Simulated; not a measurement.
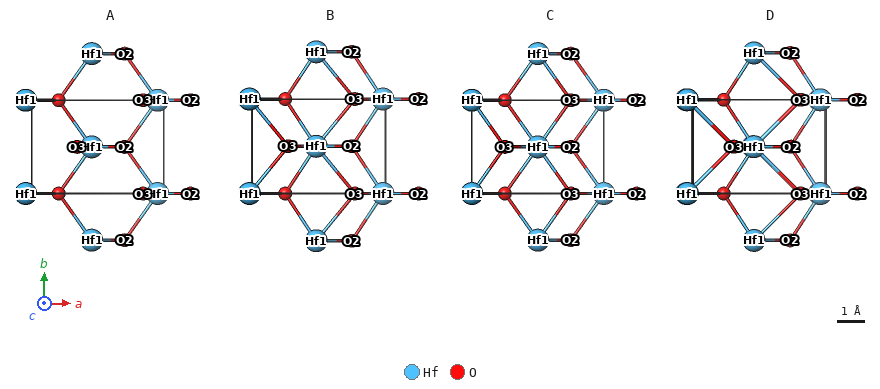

4 geometries from one relaxation of crystalline HfO$_{2}$ (set up in P1), in shuffled order. Style: ball-and-stick. Shown: the conventional cell (2 times the calculation's cell), along the c axis. Lengths and directions refer to the drawn axes.

Level of theory: DFT r2SCAN, scalar-relativistic, plane waves, PAW. (plane-wave cutoff 500 eV; k-point mesh 8 × 8 × 8; occupations gaussian; smearing width 0.05 eV; no spin polarisation; cell and atoms relaxed; force threshold 0.01 eV/Å; at most 80 steps)

Question: Put them in the order of the run, from the start to the converged end.

Answer: A, D, B, C. They are steps 0, 1, 2, 8, at +1647 meV per atom, +448 meV per atom, +109 meV per atom relative to the last. The largest move is that of O3, 0.50 Å along [−2 0 −1]. By element the largest moves are O 0.50 Å, Hf 0.25 Å. The cell stays as it was. Near-neighbour distances that change, for instance: O2–O3 1.836 → 2.529 Å, Hf1–O3 1.642 → 2.190 Å, Hf1–O3 (another image) 2.675 → 2.190 Å, Hf1–O3 (another image) 2.105 → 2.190 Å. New near contacts form: Hf1–O3 (2.67 → 2.19 Å), Hf1–O3 (2.68 → 2.19 Å). Among the angles between lasting bonds that change: Hf1–O3–Hf1 145.0° → 109.5°, O3–Hf1–O3 145.0° → 109.5°, O2–Hf1–O3 160.0° → 180.0°. The space group (tolerance 0.01 Å) goes from Cm (No. 8) to Fm-3m (No. 225). Over 6 accepted moves (8 points after the start) the energy falls by 1647 meV per atom. The largest force component goes from 13 to under 0.0001 eV/Å. The pressure goes from 61.65 to 0.00 GPa. At 2 points the geometry stayed and the basis and grid were re-selected for the new cell (energy shift of less than 0.05 meV per atom at most each time). The run took 8.8 min on 1 thread of AMD EPYC (Zen 3), on a shared host, peak memory 0.65 GiB.
